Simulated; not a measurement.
System: substitution (removed Zr, added Ti) in ZrS₂.

Structure:
```
CELL_PARAMETERS angstrom
3.68520 0.00000 0.00000
-1.84260 3.19150 0.00000
0.00000 0.00000 6.75790
ATOMIC_POSITIONS crystal
Zr 0.00000 0.00000 0.00000
S 0.66667 0.33333 0.78570
S 0.33333 0.66667 0.21430
```

How it was computed, with an electronic-structure code: charge states of a point defect in a periodic supercell, each relaxed, energies over the elements' standard states with the Fermi level at the host's valence band top, point-charge and potential alignment terms added, no band filling term, levels over that top; plane waves with PAW datasets; energies extrapolated to zero smearing. Level: PBE, allowed.

```
                   setting                                         value
   host atoms in supercell                                            48
               wave cutoff                                        420 eV
                    k mesh                                         2×2×2
               occupations                                      Gaussian
            smearing width                                       0.01 eV
                   k shift                  (0.5, 0.5, 0.5) (mesh steps)
        start displacement                                           0 Å
               defect kind                                  substitution
           removed element                                            Zr
             added element                                            Ti
              defect place  (0, 0, 0) (fraction of the host cell vector)
                  host gap                                      1.135 eV
static dielectric xx yy zz                          (53.02, 53.02, 3.73)
```

Predict the formation energy of each charge state against the Fermi level.

Of the charges run, 0 is the lowest at every Fermi level in the gap, so no transition level between them lies inside it. Of the charges run, the lowest is 0 at the valence band top, 0 at mid-gap and 0 at the conduction band bottom, 1.14 eV higher. With the Fermi level at mid-gap the formation energy is 1.0 eV against the elements' standard states.

```csv
charge,formation energy with the Fermi level at the valence band top (eV)
+1,1.06
0,1.00
-1,2.22
```

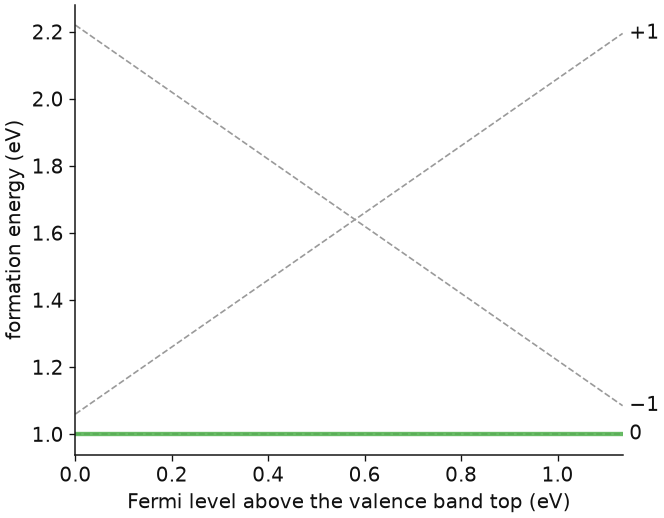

The thick line follows the lowest charge state; the axis spans the host's computed gap.

Keep in mind: a crossing between the sampled k points may be missed; bands overlap; charged cell in a neutralising background; coarse k mesh; fractional moment from partly filled bands; narrow smearing for a metal; small supercell; starting moments lost; symmetry that the supercell leaves at the site kept.

Wall-clock times with 48 atoms in the input: PBE single point, 25 s; PBE relaxation (3 runs), 3.2 to 5.4 min each. They ran on 4 threads of Intel Xeon Platinum 8375C (Ice Lake). Launch command: `dft run input.yaml --threads 4 --pin off --max-ram 6144MiB --backend cpu --events-out ev --progress --plain --runs-dir out`. This isn't a like-for-like benchmark. The machines were shared with other jobs. The program was a development build.
